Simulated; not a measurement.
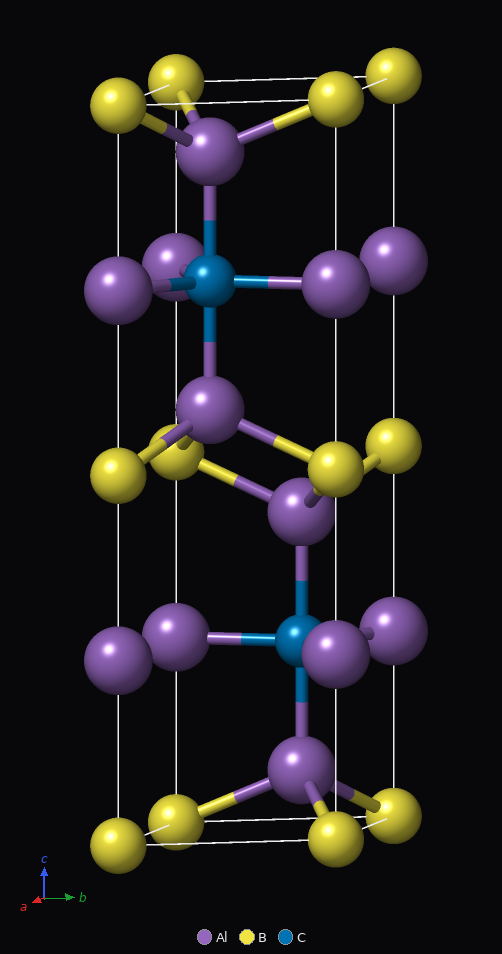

Shown here is a ball-and-stick view of the crystal, taken slightly off an axis. Thin lines show the simulation cell, with boundary atoms drawn in all their periodic places.

Input for the calculation:
```yaml
crystal:
  lattice:
    - [3.5006437625, 0.0, 0.0]
    - [-1.7503218812, 3.0316464279, 0.0]
    - [0.0, 0.0, 11.5631359023]
  atoms:
    - { symbol: Al, position: [0.6666666667, 0.3333333333, 0.9243229073] }
    - { symbol: Al, position: [0.3333333333, 0.6666666667, 0.0756770927] }
    - { symbol: Al, position: [0.3333333333, 0.6666666667, 0.4243229073] }
    - { symbol: Al, position: [0.6666666667, 0.3333333333, 0.5756770927] }
    - { symbol: Al, position: [0.0, 0.0, 0.75] }
    - { symbol: Al, position: [0.0, 0.0, 0.25] }
    - { symbol: B, position: [0.0, 0.0, 0.0] }
    - { symbol: B, position: [0.0, 0.0, 0.5] }
    - { symbol: C, position: [0.3333333333, 0.6666666667, 0.25] }
    - { symbol: C, position: [0.6666666667, 0.3333333333, 0.75] }
basis:
  ecutwfc: 420
kpoints:
  mp_grid: { grid: [12, 12, 4] }
  band_path:
    path:
      - [[0.0, 0.0, 0.0], [0.5, 0.0, 0.0], [0.33333333, 0.33333333, 0.0], [0.0, 0.0, 0.0], [0.0, 0.0, 0.5], [0.5, 0.0, 0.5], [0.33333333, 0.33333333, 0.5], [0.0, 0.0, 0.5]]
      - [[0.5, 0.0, 0.5], [0.5, 0.0, 0.0]]
      - [[0.33333333, 0.33333333, 0.5], [0.33333333, 0.33333333, 0.0]]
    npoints: 14
hamiltonian:
  xc: lda
scf:
  occupations: { method: gaussian, width: 0.02 }
  n_extra_bands: 25
output:
  forces: true
  stress: true
  eigenvalues: true
  populations: true
  dos: { projected: true, de: 0.02, nscf_kmesh: { grid: [18, 18, 6] } }
  bader: true
  write_density: true
  write_potential: true
  elf: true
  volumetric_format: npy
```
Run as:
```sh
dft run input.yaml --threads 1 --pin off --max-ram 2560MiB --backend cpu --events-out ev --progress --plain --runs-dir out
```

Theory: DFT LDA, scalar-relativistic, plane waves, PAW. Numerical settings: plane waves to 420 eV, a 12×12×4 mesh of k-points, Gaussian smearing of 0.02 eV, no spin polarisation.

**What does a Bader analysis give?**

Al +2.10 to +2.18 e; B -3.31 e; C -3.07 e. The transfer is large, as in an ionic solid.

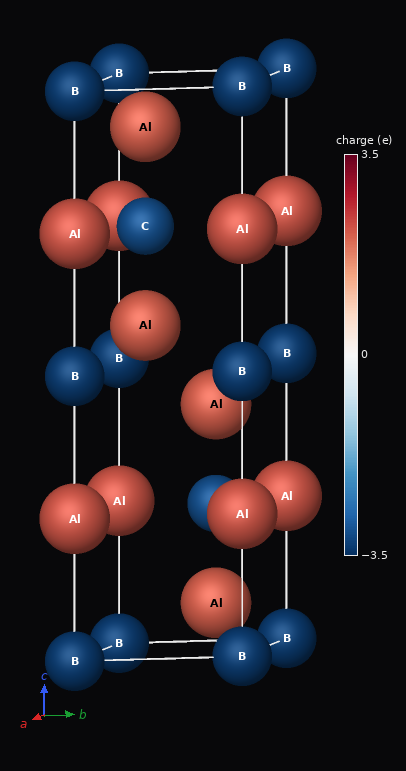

The atoms coloured by those charges.

Source of the structure: a structure listed in the Materials Project. Earlier steps of the study may have refined or changed the cell and positions. A calculation with the program used it as input.

At this level of theory the cell isn't at rest (stretched, at -6 GPa), so its distances can differ from those at equilibrium, the more so the softer the solid.

Timing: the LDA single point behind this (10 atoms in its input) took 2.5 min of wall time on one thread of Arm Neoverse V2, with a peak memory of 0.63 GiB. The host was shared with other jobs. The program was a development build.
